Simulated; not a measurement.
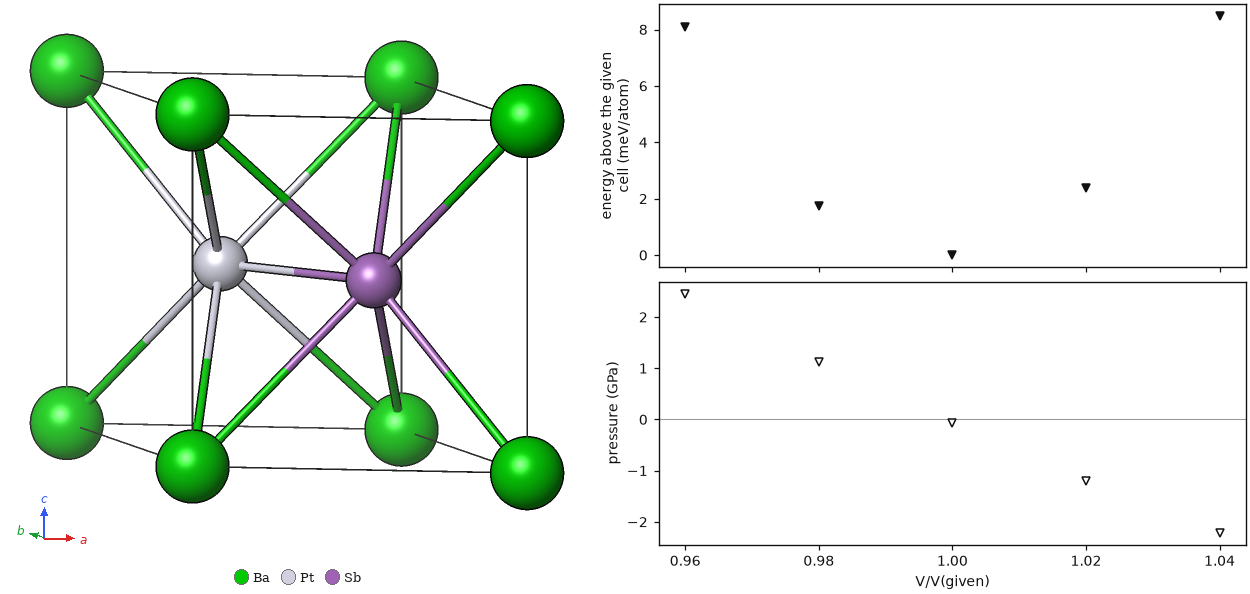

The figure shows the energy above the given cell and pressure against V/V(given) for BaSbPt, space group P-6m2 (No. 187). The conventional cell is drawn beside the plot.

Cell as given: a = 4.583 Å, b = 4.583 Å, c = 4.820 Å, α = 90.00°, β = 90.00°, γ = 120.00°; 3 atoms.

Computed with an electronic-structure code: plane-wave density functional theory, PAW datasets, Gaussian smearing 0.05 eV: equation of state, the given zero-pressure cell scaled in volume with shape and atoms relaxed (as far as symmetry leaves them free). Level: r2SCAN with rVV10, no spin polarisation. The state reached is without moments.

exact exchange fraction 0; fraction rule fixed; exchange screening 0 1/Å; wave cutoff 500 eV; k mesh 6×6×6.

V(given) is 29.22 Å³/atom.

Question: Where does the curve of the energy above the given cell have its lowest point?

Answer: The lowest computed point is at V/V(given) 1.00 (0.00 meV/atom).

Question: What does the pressure do across the range?

Answer: It falls from 2.46 GPa at V/V(given) 0.96 to −2.21 GPa at 1.04, and changes sign near 1.00.

Question: What does the calculation give for the bulk modulus?

Answer: 57 GPa.

Note: no spin-orbit coupling, which matters for these elements.

Run times: 5 of the runs behind this (inputs of 3 atoms) took 18 to 20 s of wall time each (median 19 s), on 4 threads of Arm Neoverse V1. Launch command: `dft run input.yaml --threads 4 --pin off --max-ram 8192MiB --backend cpu --events-out ev --progress --plain --runs-dir out`. The hosts were shared, and the program was a development build.
